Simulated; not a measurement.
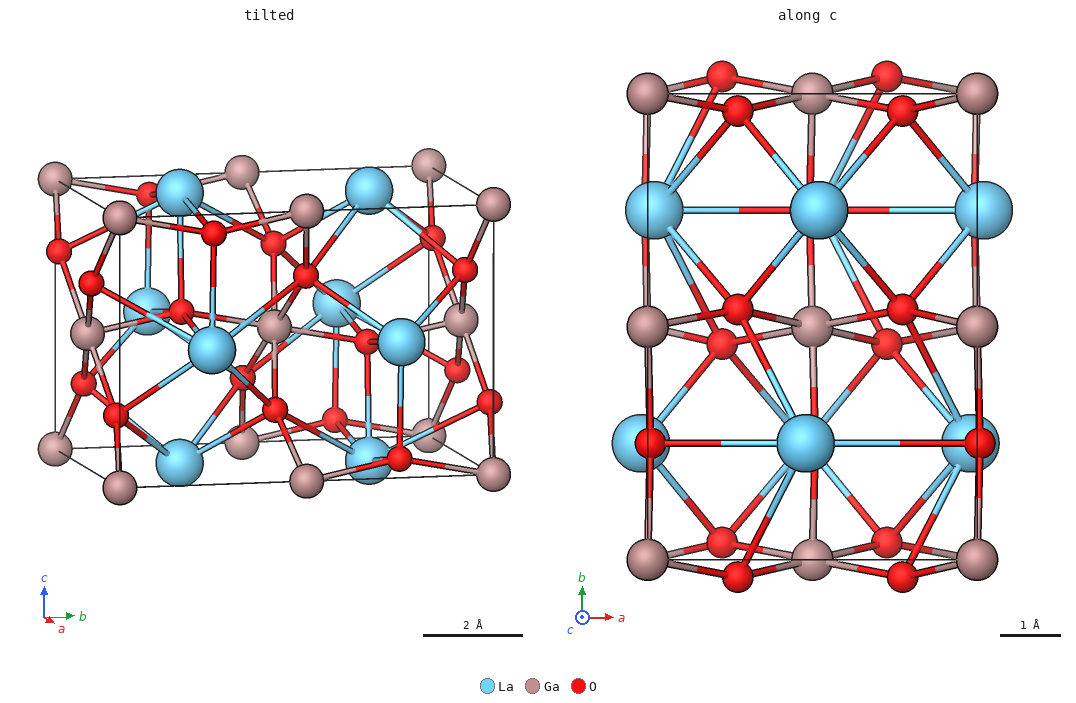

Drawn in the ball-and-stick manner and seen slightly off an axis and along the c axis. The edges of the conventional unit cell are marked.

LaGaO3, space group Pnma (No. 62), a = 5.501 Å, b = 7.782 Å, c = 5.522 Å, α = 90.00°, β = 90.00°, γ = 90.00°. The structure was taken from a structure listed in the Materials Project. Earlier steps of the study may have refined or changed the cell and positions. The program was used for an electronic-structure calculation on it.

This one geometry was computed with an electronic-structure code (DFT, plane waves, PAW) at five levels of theory: PBE0, r2SCAN, HSE06, PBE and PBE with spin-orbit coupling. It was relaxed beforehand with r2SCAN.

Which level gives the highest pressure at this volume, and what does that say about its equilibrium volume?

Answer. Highest: PBE (4.9 GPa) and PBE with spin-orbit coupling (4.9 GPa), which points to the largest equilibrium volume. Lowest, with the smallest volume: PBE0 (-1.0 GPa) and HSE06 (-1.1 GPa). Levels within 0.5 GPa of each other can't be told apart.

How does the band gap change with the level of theory?

Answer. PBE with spin-orbit coupling: a gap of 3.67 eV, indirect; PBE: a gap of 3.67 eV, indirect; r2SCAN: a gap of 4.39 eV, indirect; HSE06: a gap of 5.42 eV, indirect; PBE0: a gap of 6.16 eV, indirect.

Collect the results in a table.

Answer.
| level | cutoff (eV) | k-mesh of the run's cell | gap (eV) | pressure (GPa) |
| --- | --- | --- | --- | --- |
| PBE0 | 420 | 4×2×4 | 6.16 | -1.0 |
| r2SCAN | 500 | 6×4×6 | 4.39 | 0.0 |
| HSE06 | 420 | 4×2×4 | 5.42 | -1.1 |
| PBE | 420 | 6×4×6 | 3.67 | 4.9 |
| PBE with spin-orbit coupling | 420 | 6×4×6 | 3.67 | 4.9 |

Gaps are taken on the k-mesh, the band path or extra points of each run.

Time and hardware: 5 timed runs behind this (inputs of 20 atoms) needed 18 s to 3.4 min of wall time each (median 29 s), on one NVIDIA H100 GPU, with 2 threads of AMD EPYC 7R13 (Zen 3). Among them: PBE band structure, 18 s; r2SCAN single point, 21 s; HSE06 single point, 3.1 min; PBE0 single point, 3.4 min. This isn't a like-for-like benchmark. The hosts were shared with other jobs. The program was a development build.
